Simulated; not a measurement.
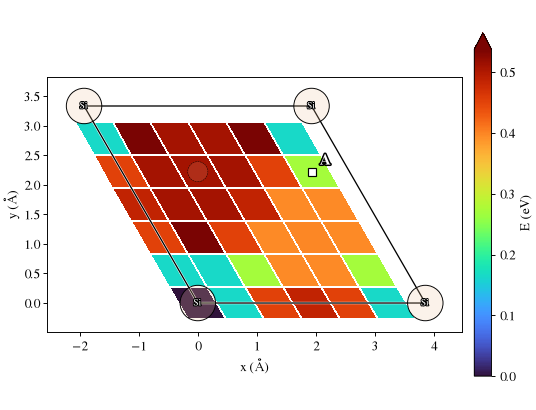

CO on a Si(001) slab cut from the P6_3/mmc phase, its upper half relaxed before the scan (24 atoms of substrate and one adsorbate in a 2 × 2 cell). CO is moved over the surface cell; relaxed at each place: the height of the adsorbate's atoms; substrate rigid; the origin of the map has the adsorbate above Si21. Places are given modulo a cell vector. The map is drawn in real space over the plane of the surface. Grid: 6 × 6 points; 10 points were computed and 26 follow by symmetry. Places are given in fractions of the 1 × 1 surface cell. All energies are given in eV relative to the lowest grid point. The relaxed height changes by up to 1.8 Å between neighbouring points. These are results of DFT PBE, scalar-relativistic, plane waves, PAW, not measurements. Settings: cutoff 420 eV, k-mesh 6×6×1, gaussian smearing 0.05 eV, no spin polarisation.

The picture shows one coloured cell a grid point, labelled circles for the atoms of the top layer and small ones for the second layer, the outline of one cell of the plane, one colour for all values above the top of the scale, the point A.

**Which way does the force act at A, and how strong is it?**

A, at (5/6, 4/6) of the cell vectors, is not a stationary point. The computed force is 0.31 eV/Å in the plane, pointing up in the picture (components 0.00 and 0.31 eV/Å).

PAW datasets: the set soft_1.

Cost: the run behind this (26 atoms in its input) took 59 min on 2 threads of Intel Xeon 6975P-C (Granite Rapids). The command was `dft run input.yaml --threads 2 --pin off --max-ram 6144MiB --backend cpu --events-out ev --progress --plain --runs-dir out`. The host was shared, and the program was a development build.
